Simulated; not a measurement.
Input

```
crystal:
  lattice:
    - [4.5673748306, 0.0, 0.0]
    - [-2.2836874153, 3.9554626319, 0.0]
    - [0.0, 0.0, 2.82624427]
  atoms:
    - { symbol: Ti, position: [0.0, 0.0, 0.0] }
    - { symbol: Ti, position: [0.33333333, 0.66666667, 0.5] }
    - { symbol: Ti, position: [0.66666667, 0.33333333, 0.5] }
basis:
  ecutwfc: 420
kpoints:
  mp_grid: { grid: [12, 12, 14] }
hamiltonian:
  xc: pbesol
scf:
  occupations: { method: gaussian, width: 0.1 }
output:
  forces: true
  stress: true
  eigenvalues: true
  write_density: true
  write_potential: true
  elf: true
  volumetric_format: npy
relax:
  adjacent_minimum: "off"
  f_tol: 0.005
  max_steps: 80
  cell: { stress_tol: 0.05 }
```

Launched as:

```sh
dft run input.yaml --threads 4 --pin off --max-ram 12288MiB --backend cpu --events-out ev --progress --plain --runs-dir out
```

Below, planes, directions and counts refer to the conventional cell (a = 4.52 Å, b = 4.52 Å, c = 2.80 Å, α = 90.00°, β = 90.00°, γ = 120.00°).

The fields are those of the relaxed geometry.

Space group P6/mmm; a cell that goes back to a database of computed crystals (as listed there, or changed since), not necessarily the ambient phase; computed without spin polarisation.

These are results of an electronic-structure code, DFT PBEsol, scalar-relativistic, plane waves, PAW, not measurements.

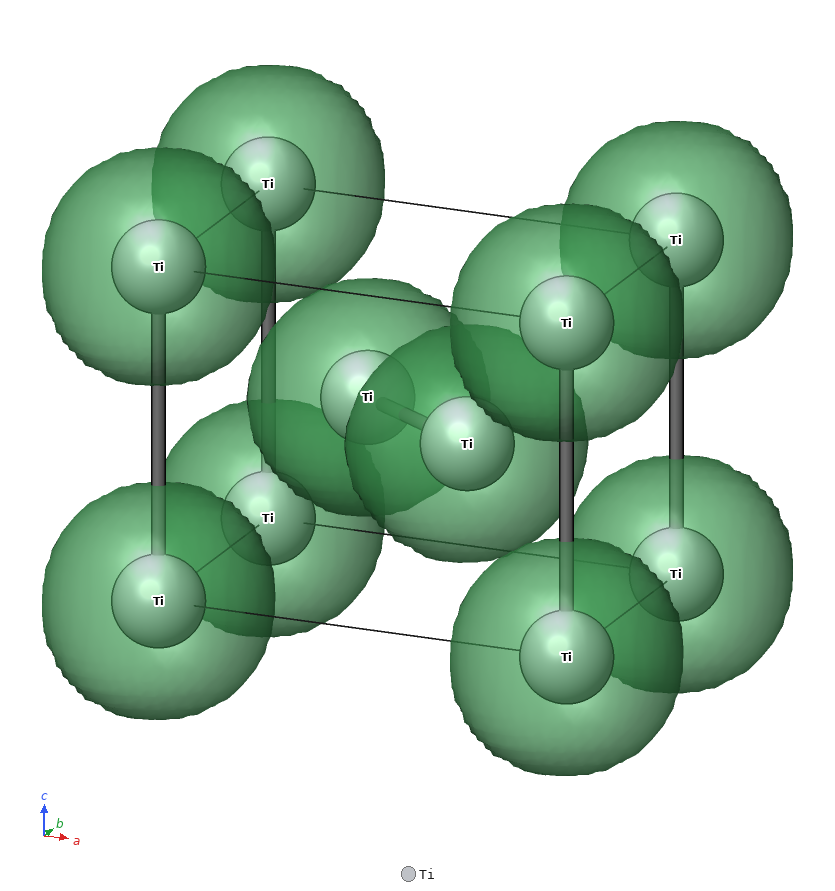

Ti. Isosurface of the valence charge density (pseudo) at 0.4 e/Å³ (green), seen slightly off an axis. Sticks mark near contacts.

Core electrons are frozen (PAW), and the valence fields are smoothed inside the atomic spheres.

Q: How is the density connected at this value?

A: At this value the density breaks into separate islands; it holds about 75 % of the electrons treated as valence (semicore included). It bridges none of the near contacts. It is pinched off along the shortest Ti–Ti (2.61 Å) and Ti–Ti (2.80 Å) contacts. On the grid the lowest density along these lines, outside the cores, is 0.23 e/Å³ (Ti–Ti, 2.61 Å) and 0.2 e/Å³ (Ti–Ti, 2.80 Å).

Q: Does the calculation make it a metal, or give it a gap?

A: It is metallic or semimetallic at this level of theory: no gap opens.

The PBEsol cell relaxation behind this (3 atoms in its input) needed 25 s of wall time on 4 threads of Arm Neoverse N1, with a peak memory of 0.49 GiB. The host was shared, and the program was a development build.
